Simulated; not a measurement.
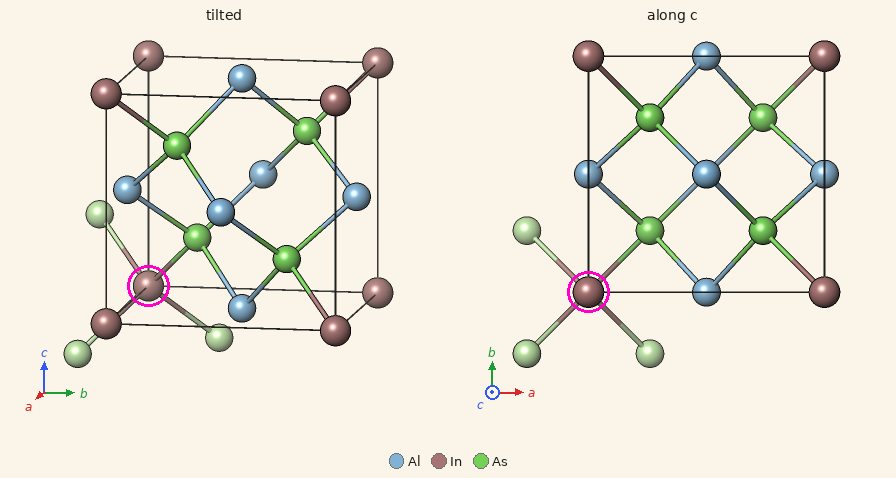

Ball-and-stick drawing of the structure, looking slightly off an axis and along the c axis. The conventional unit cell is outlined; an atom on or near a face, edge or corner is repeated at each equivalent position. The neighbours of the ringed atom that lie outside the box are added in fainter colours.

Q: Determine the stoichiometry.

A: Al3InAs4. The cell holds 3 Al, 1 In, 4 As, counting shared atoms by their share.

Q: Describe the circled atom and its bonds.

A: It is the only indium atom in the cell, bonded to four As in a tetrahedral arrangement.

Q: Identify the Bravais lattice.

A: Primitive cubic.

Q: Space group?

A: P-43m (No. 215), with Al on 3c, In on 1a and As on 4e.

Q: In how many dimensions do the bonds extend?

A: The bonds build a three-dimensional framework.

Origin of the cell: a structure listed in the Materials Project, with elements exchanged, so it need not be a known form of the compound. The final geometry of a relaxation with DFT r2SCAN, scalar-relativistic, plane waves, PAW is shown.

Timing: the r2SCAN cell relaxation behind this (8 atoms in its input) took 50 s of wall time on 2 threads of Arm Neoverse V1, with a peak memory of 0.84 GiB. Command: `dft run input.yaml --threads 2 --pin off --max-ram 5120MiB --backend cpu --events-out ev --progress --plain --runs-dir out`. The host was shared with other jobs. The program was a development build.
